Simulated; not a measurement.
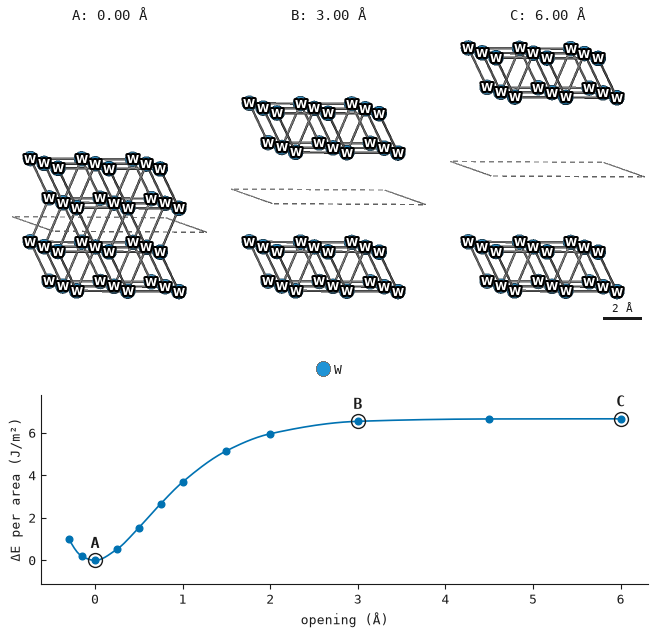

A crystal of W (Im-3m): the crystal is pulled apart rigidly along the normal of the (0 1 1) plane of the conventional cell, at a cut between a plane of W below and one of W above, 2.26 Å apart. One cut stands in each cell, which starts 9.0 Å high; nothing is relaxed, and the dashed outline marks the cut. The lettered frames are marked on the plot. Style: ball-and-stick. Shown: the layers on both sides of the cut, from the side, nearly along the cut plane.

These are results of DFT PBE, scalar-relativistic, plane waves, PAW, not measurements. Set-up: plane-wave cutoff 420 eV; k-point mesh 18 × 18 × 5; occupations gaussian; smearing width 0.15 eV; no spin polarisation. Energies (free energies at the smearing named) are counted from the cell as listed in its source, which wasn't relaxed.

**What does the scan show?**

At the widest opening, 6.00 Å, the energy has risen by 6.67 J/m², where the curve has levelled off: this is the ideal work of separation, the sum of the two unrelaxed surface energies of a slab 9.0 Å thick. The steepest rise lies between 0.50 Å and 0.75 Å, with a mean traction of about 45 GPa. Pressing the cut together by 0.30 Å costs 1.02 J/m².

Timing: 12 of the runs behind this (PBE single point; inputs of 4 atoms) took 5.7 to 17 s of wall time each (median 7.6 s), on 2 threads of Arm Neoverse V1 or Intel Xeon 6975P-C (Granite Rapids). Launch command: `dft run input.yaml --threads 2 --pin off --max-ram 5120MiB --backend cpu --events-out ev --progress --plain --runs-dir out`. The hosts were shared, so the times are rough. The program was a development build.
